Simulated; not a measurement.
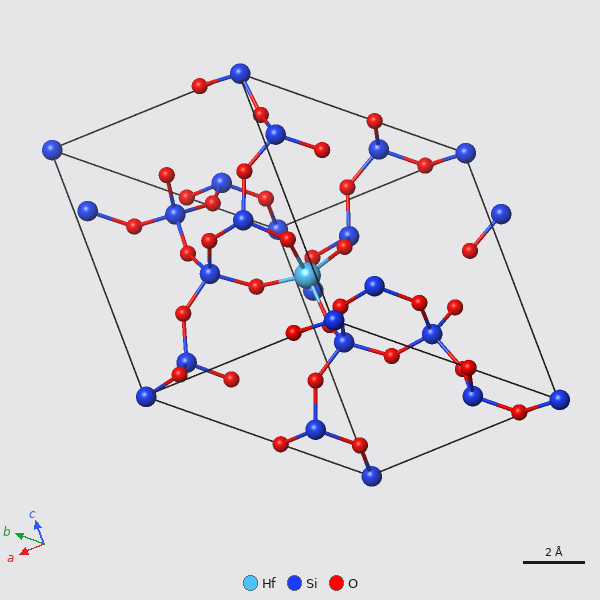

Ball-and-stick drawing of the structure, looking from a general direction. Lines trace the edges of the supercell. The host is SiO$_{2}$, in a cell of 36 sites, and the cell carries a charge of +1.

### What kind of defect was put in?

Hafnium on a silicon site (a substitutional impurity). It is bonded to four O in a distorted tetrahedral arrangement at about 1.9 Å.

Level of theory and settings: unnamed code, DFT PBE, scalar-relativistic, plane waves, PAW, 420 eV cutoff, a 2×2×2 k-point grid, Gaussian smearing of 0.01 eV, collinear spins.

### Is the defect spin-polarised?

Yes, a net moment of 1.0 μB per cell in this solution, though bands are partly filled on the k-mesh, so it needn't be a moment of the defect.

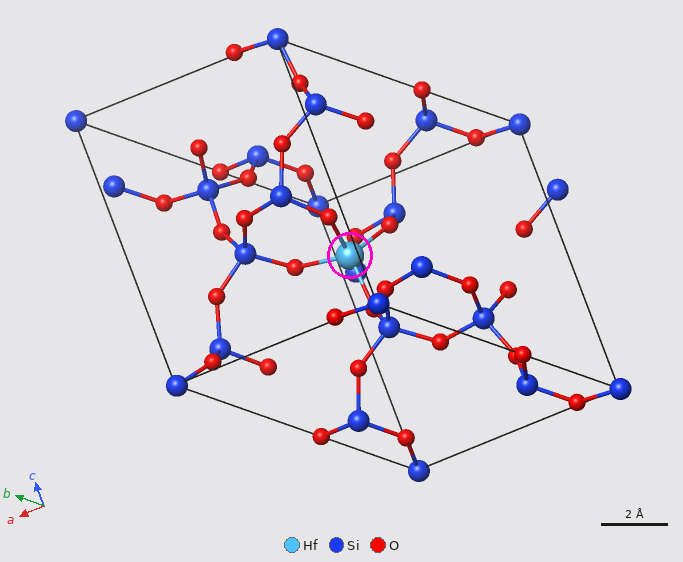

The same cell with a ring at the defect's site.

The atoms were relaxed in the host's cell with DFT PBE, scalar-relativistic, plane waves, PAW.

Time and hardware: the PBE relaxation behind this (36 atoms in its input) took 3.6 min of wall time on 4 threads of Arm Neoverse V1, with a peak memory of 2.4 GiB. The machine was shared, so the time is rough. The program was a development build.
